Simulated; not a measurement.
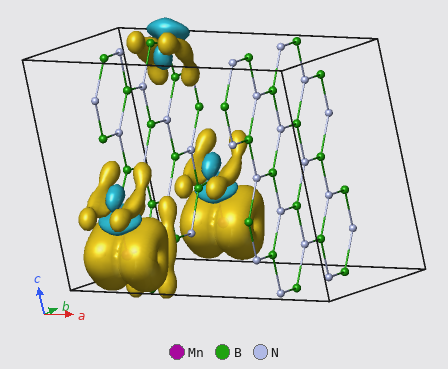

*MnB$_{23}$N$_{24}$ (cell with a defect). Isosurfaces of the spin density (up minus down) at +0.015 (yellow) and −0.015 e/Å³ (cyan), seen slightly off an axis. Sticks mark near contacts.*

Spin-polarised.

Level of theory: DFT PBE, scalar-relativistic, plane waves, PAW.

```
Mn B N
1.0
     0.00000    0.00000    8.34316
     7.53654   -4.35123    0.00000
     0.00000    8.70245    0.00000
Mn B N
1 23 24
Cartesian
  0.0000 1.4504 2.0858
  3.7887 -0.7370 2.0858
  2.5954 1.4423 2.0858
  1.2907 3.7021 2.0858
  0.0000 5.8252 2.0858
  6.2458 -0.6491 2.0858
  5.0244 1.4504 2.0858
  3.7478 3.6143 2.0858
  2.5122 5.8016 2.0858
  1.3047 7.9093 2.0858
  6.2319 3.5580 2.0858
  4.9412 5.7935 2.0858
  1.2540 0.7264 6.2574
  5.0251 -1.4508 6.2574
  3.7674 0.7255 6.2574
  2.5115 2.9004 6.2574
  1.2559 5.0755 6.2574
  0.0000 2.8984 6.2574
  6.2807 0.7242 6.2574
  5.0251 2.9014 6.2574
  3.7692 5.0767 6.2574
  2.5114 -1.4498 6.2574
  0.0000 7.2529 6.2574
  6.2825 -3.6249 6.2574
  0.0000 1.4504 6.2574
  3.7683 -0.7252 6.2574
  2.5121 1.4504 6.2574
  1.2560 3.6259 6.2574
  0.0000 5.8016 6.2574
  6.2805 -0.7253 6.2574
  5.0244 1.4504 6.2574
  3.7683 3.6261 6.2574
  2.5122 5.8016 6.2574
  1.2560 -0.7251 6.2574
  6.2805 3.6261 6.2574
  5.0245 -2.9008 6.2574
  1.4656 0.6043 2.0858
  5.0321 -1.4548 2.0858
  3.8162 0.7049 2.0858
  2.5045 2.8964 2.0858
  1.2624 5.1281 2.0858
  0.0000 3.1428 2.0858
  6.2741 0.7769 2.0858
  4.9828 2.8694 2.0858
  3.7203 5.0560 2.0858
  2.5538 7.2207 2.0858
  0.0000 7.2609 2.0858
  6.0709 4.9555 2.0858
```

Describe the spin distribution.

The largest spin moments sit on Mn: +1.4 μB in one cell of 48 atoms: a single local moment. The cell of the calculation (48 atoms) carries 2.0 μB of net spin moment.

Run time: a run of the PBE relaxation behind this (48 atoms in its input) took 54 s of wall time on 4 threads of Arm Neoverse V1, with a peak memory of 2.1 GiB. The command was `dft run input.yaml --threads 4 --pin off --max-ram 6144MiB --backend cpu --events-out ev --progress --plain --runs-dir out`. The host was shared with other jobs. The program was a development build.
